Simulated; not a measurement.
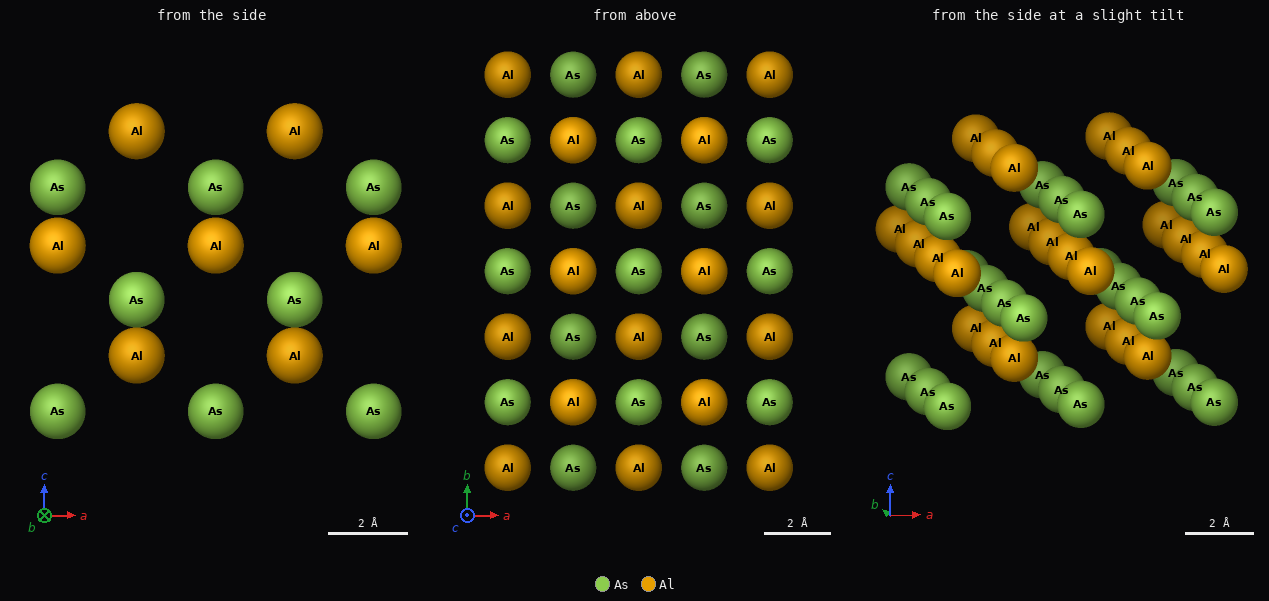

A spheres-only picture of a periodic slab, seen from the side, from above and from the side at a slight tilt. The surface normal points up in side views; the vacuum is left out. 2×3 cells are drawn in the plane, with atoms at the edges repeated.

The cell holds 3 Al, 3 As. The slab was cut from bulk AlAs (F-43m).

### Which species face the vacuum on either side?

The top face ends in Al, the bottom face in As. The faces differ, so the slab can carry a dipole.

### Read the thickness off the scale bar.

About 7 Å from the lowest to the highest atom.

### State the number of planes and their content from above.

Six planes: Al / As / Al / As / Al / As.

### What facet is shown?

(1 0 0).

Method used: DFT PBEsol, scalar-relativistic, plane waves, PAW. It ran with plane waves up to 420 eV, 7×7×1 k-mesh, Gaussian smearing of 0.05 eV, no spin polarisation.

### What work functions does the calculation give?

4.55 eV at the top and 6.06 eV at the bottom.

Origin of the cell: a structure based on an entry of the Crystallography Open Database, from which, or from its relaxed cell, a slab was cut. The atoms were relaxed in a fixed cell with DFT PBEsol, scalar-relativistic, plane waves, PAW, but for three held in place.

Cost: a run of the PBEsol relaxation behind this (6 atoms in its input) needed 16 s of wall time on 2 threads of Intel Xeon 6975P-C (Granite Rapids), with a peak memory of 0.67 GiB. Command: `dft run input.yaml --threads 2 --pin off --max-ram 5120MiB --backend cpu --events-out ev --progress --plain --runs-dir out`. The host was shared, so the time is rough. The program was a development build.
